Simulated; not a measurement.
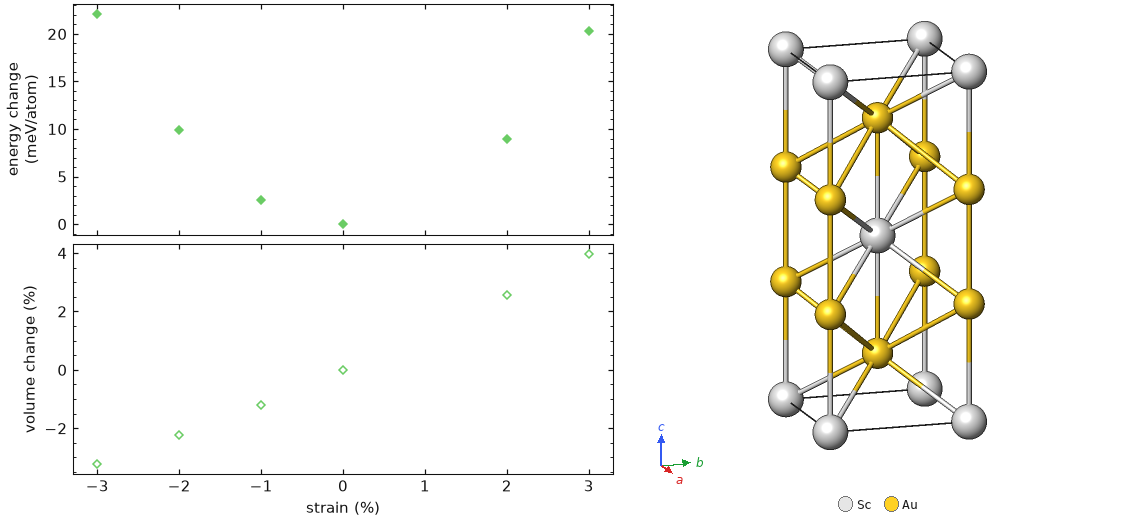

The plot gives the computed energy change and volume change against strain for ScAu₂, space group I4/mmm (No. 139). The cell is drawn beside the plot.

The given structure:
```yaml
crystal:
  lattice:
    - [3.51115, 0.00000, 0.00000]
    - [0.00000, 3.51115, 0.00000]
    - [0.00000, 0.00000, 8.68195]
  atoms:
    - { symbol: Sc, position: [0.00000, 0.00000, 0.00000] }
    - { symbol: Sc, position: [0.50000, 0.50000, 0.50000] }
    - { symbol: Au, position: [0.50000, 0.50000, 0.16369] }
    - { symbol: Au, position: [0.00000, 0.00000, 0.33631] }
    - { symbol: Au, position: [0.00000, 0.00000, 0.66369] }
    - { symbol: Au, position: [0.50000, 0.50000, 0.83631] }
```

Calculation: energy, stress and cell of a relaxed crystal along a series of strains, atoms and what the cell freedom names relaxed within the symmetry; plane waves with PAW datasets, Γ-centred k mesh; energies extrapolated to zero smearing. Level: PBEsol, no spin polarisation.

- wave cutoff: 420 eV
- k mesh: 10×10×4
- occupations: Gaussian
- smearing width: 0.1 eV
- strain kind: biaxial in the ab plane
- cell freedom: length and tilt of c free

The point at strain 1 % is left out of the plot. What does the calculation give there?

```csv
strain (%),energy change (meV/atom),volume change (%)
1,2.18,1.22
```

Keep in mind: given cell holds a small stress on this mesh.

Wall time of the runs with 6 atoms in the input: PBEsol single point, 19 s; PBEsol cell relaxation (6 runs), 92 s to 1.9 min each. They ran on one thread (processor not recorded). Each time covers all that its run computed. The program was a development build.
